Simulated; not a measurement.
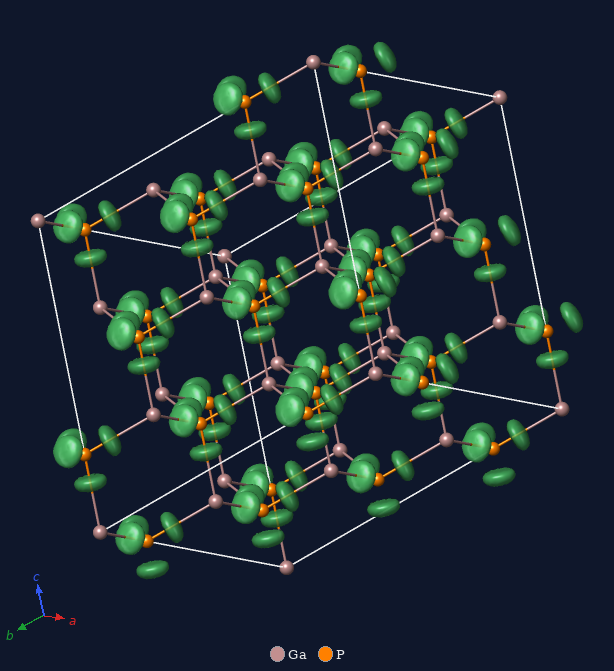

GaP. Isosurface of the ELF at 0.85 (green), seen at an oblique angle. Core shells and regions of very low density are left out. Sticks mark near contacts.

Space group F-43m; a cell that goes back to a database of computed crystals (as listed there, or changed since), not necessarily the ambient phase.

The calculation used an electronic-structure code, DFT PBE, scalar-relativistic, plane waves, PAW.

Core electrons are frozen (PAW), and the valence fields are smoothed inside the atomic spheres.

```
CELL_PARAMETERS angstrom
-5.50512 -5.50512 5.50512
5.50512 -5.50512 -5.50512
5.50512 5.50512 5.50512
ATOMIC_POSITIONS crystal
Ga 0.25000 0.50000 0.25000
Ga 0.00000 0.50000 0.50000
Ga 0.50000 0.25000 0.25000
Ga 0.25000 0.25000 0.50000
Ga 0.00000 0.25000 0.75000
Ga 0.75000 0.50000 0.75000
Ga 0.50000 0.50000 0.00000
Ga 0.00000 0.75000 0.25000
Ga 0.75000 0.00000 0.25000
Ga 0.50000 0.00000 0.50000
Ga 0.25000 0.00000 0.75000
Ga 0.00000 0.00000 0.00000
Ga 0.75000 0.25000 0.00000
Ga 0.75000 0.75000 0.50000
Ga 0.50000 0.75000 0.75000
Ga 0.25000 0.75000 0.00000
P 0.25000 0.75000 0.25000
P 0.00000 0.75000 0.50000
P 0.50000 0.50000 0.25000
P 0.25000 0.50000 0.50000
P 0.00000 0.50000 0.75000
P 0.75000 0.75000 0.75000
P 0.50000 0.75000 0.00000
P 0.00000 0.00000 0.25000
P 0.75000 0.25000 0.25000
P 0.50000 0.25000 0.50000
P 0.25000 0.25000 0.75000
P 0.00000 0.25000 0.00000
P 0.75000 0.50000 0.00000
P 0.75000 0.00000 0.50000
P 0.50000 0.00000 0.75000
P 0.25000 0.00000 0.00000
```

Q: Describe the localisation domains.

A: The ELF exceeds this value in 64 lobes of the valence shell of P pointing towards Ga (polar bonds), counted in one cell of 32 atoms. Any copies at cell faces, edges or corners count once. Along the contacts the grid gives the following. Ga–P (2.38 Å): the ELF peaks at about 0.90 in the valence shell of P, 0.9 Å from its nucleus, and is about 0.75 at the midpoint.

Q: Metal or insulator at this level of theory?

A: It is gapped, with a Kohn–Sham gap of 2.3 eV at the computed k-points, an upper bound to the gap of this method.

Cost: the PBE single point behind this (32 atoms in its input) took 7.6 s on 8 threads of Intel Xeon at 2.7 GHz, with a peak memory of 1.5 GiB. The command was `dft run input.yaml --threads 8 --pin off --max-ram 14336MiB --backend cpu --events-out ev --progress --plain --runs-dir out`. The host was shared, so the time is rough. The program was a development build.
